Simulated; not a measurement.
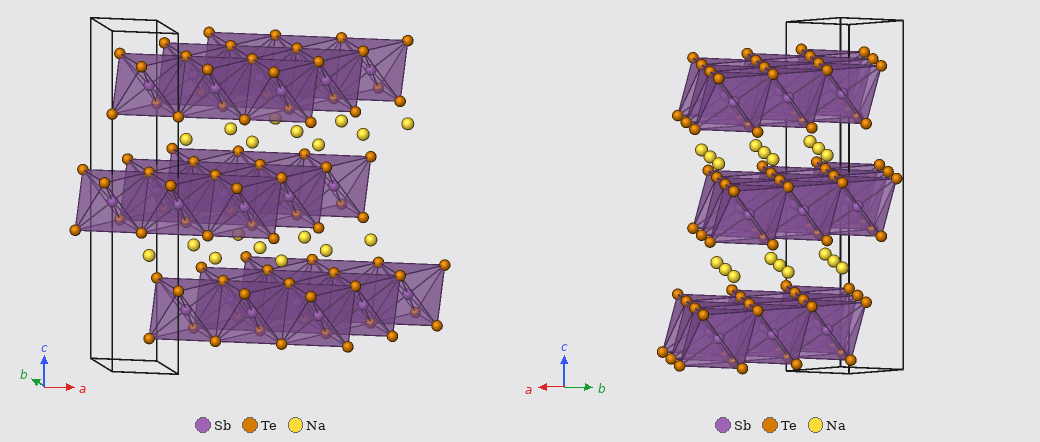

Polyhedra are drawn about Sb (bonds: Sb–Te below 3.5 Å); other atoms are plain spheres. Two views of the same piece.

NaSbTe₂ (space group R-3m, No. 166): the input geometry of an electronic-structure calculation (not necessarily at equilibrium).

Sharing among the drawn polyhedra:

| site | polyhedron | corner-sharing neighbours | edge-sharing | face-sharing | bond (Å) |
| --- | --- | --- | --- | --- | --- |
| Sb | SbTe6 octahedron | 0 | 6 | 0 | 3.09 |

They form layers of edge-sharing octahedra parallel to (001). Their corner atoms also have Na as close neighbours (those links are not drawn).

Timing: the PBE single point behind this (4 atoms in its input) took 42 s of wall time on one thread (processor not recorded). The program was a development build.
